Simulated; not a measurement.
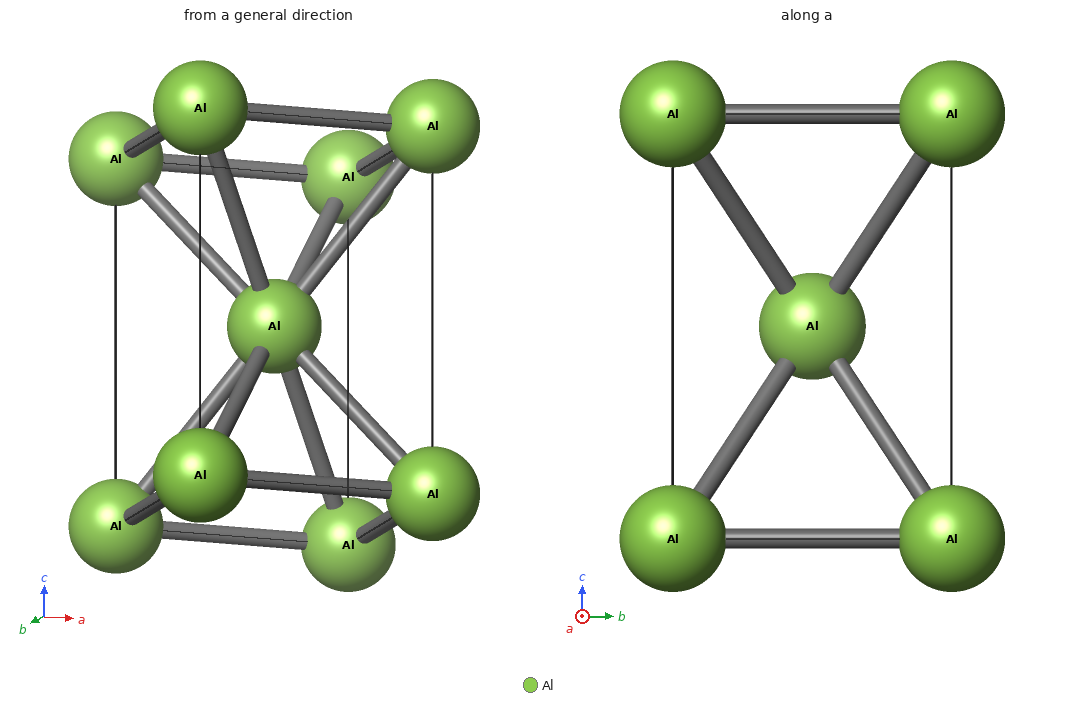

We look at a ball-and-stick model of the crystal from a general direction and along the a axis. Thin lines show the conventional unit cell, with boundary atoms drawn in all their periodic places.

The bonds drawn are Al–Al up to 2.95 Å (cut-off distances).

Count the atoms in the cell.

Answer. 2 (aluminium), counting shared atoms by their share.

Which of the Bravais lattices applies?

Answer. Body-centred tetragonal.

State the space group and its number.

Answer. I4/mmm (No. 139), with Al on 2a.

The starting point was a structure as deposited in the Crystallography Open Database. The cell was then strained or its atoms displaced on purpose. It was run through an electronic-structure code as a DFT input.

Timing: the PBEsol single point behind this took 3.2 s of wall time on one thread of Arm Neoverse V2, with a peak memory of 0.34 GiB. The host was shared, and the program was a development build.
